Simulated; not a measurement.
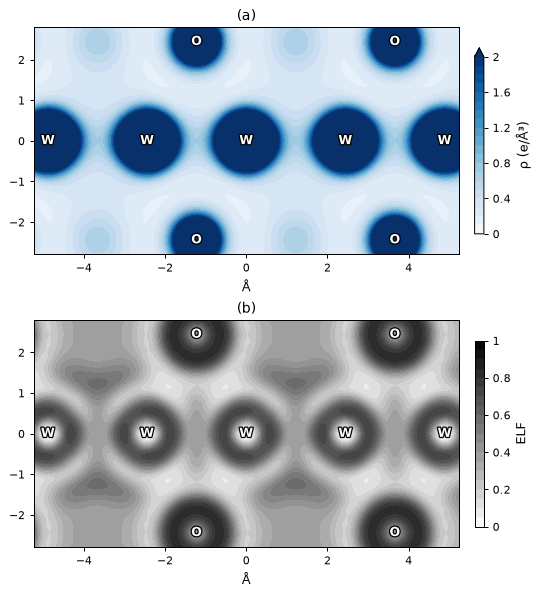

The picture shows: W3O. (a) valence electron density; (b) ELF on the (100) plane of the conventional cell.

Space group Pm-3n; a structure from a database of computed crystals, not necessarily the ambient phase.

All numbers below come from DFT PBE, scalar-relativistic, plane waves, PAW.

In a PAW calculation such maps are meaningful between the atoms, not at the nuclei.

Input

```
crystal:
  lattice:
    - [4.8892325523, 0.0, 0.0]
    - [0.0, 4.8892325523, 0.0]
    - [0.0, 0.0, 4.8892325523]
  atoms:
    - { symbol: W, position: [0.5, 0.75, 0.0] }
    - { symbol: W, position: [0.0, 0.5, 0.75] }
    - { symbol: W, position: [0.25, 0.0, 0.5] }
    - { symbol: W, position: [0.5, 0.25, 0.0] }
    - { symbol: W, position: [0.0, 0.5, 0.25] }
    - { symbol: W, position: [0.75, 0.0, 0.5] }
    - { symbol: O, position: [0.5, 0.5, 0.5] }
    - { symbol: O, position: [0.0, 0.0, 0.0] }
basis:
  ecutwfc: 420
kpoints:
  mp_grid: { grid: [8, 8, 8] }
hamiltonian:
  xc: pbe
scf:
  occupations: { method: gaussian, width: 0.1 }
output:
  forces: true
  stress: true
  eigenvalues: true
  write_density: true
  write_potential: true
  elf: true
  volumetric_format: npy
relax:
  adjacent_minimum: "off"
  f_tol: 0.005
  max_steps: 80
  cell: { stress_tol: 0.05 }
```

Run with:

```sh
dft run input.yaml --threads 2 --pin off --max-ram 5120MiB --backend cpu --events-out ev --progress --plain --runs-dir out
```

Below, planes, directions and counts refer to the conventional cell (a = 4.88 Å, b = 4.88 Å, c = 4.88 Å, α = 90.00°, β = 90.00°, γ = 90.00°).

What do the fields say about this system?

Answer.
- The section cuts through W and O sites.
- W–W (2.44 Å): the density is about 0.7 e/Å³ at the midpoint; the ELF is about 0.40 at the midpoint.
- W–O (2.73 Å): ρ is about 0.21 e/Å³ halfway; the ELF is about 0.10 at the midpoint (no localised pair shows between them).
- Between the atoms the lowest density in this plane is 0.19 e/Å³.
- The features right at W lie inside the PAW spheres, where the map follows smoothed inner orbitals and isn't to be read closely.

Does the calculation make it a metal, or give it a gap?

Answer. It has no gap at the Fermi level in this calculation; for some compounds with open d or f shells that is a failure of the functional, or of the magnetic order tried, and not a property.

Timing: a run of the PBE cell relaxation behind this (8 atoms in its input) needed 31 s on 2 threads of AMD EPYC 7R43 (Zen 3), with a peak memory of 0.56 GiB. The host was shared, so the time is rough. The program was a development build.
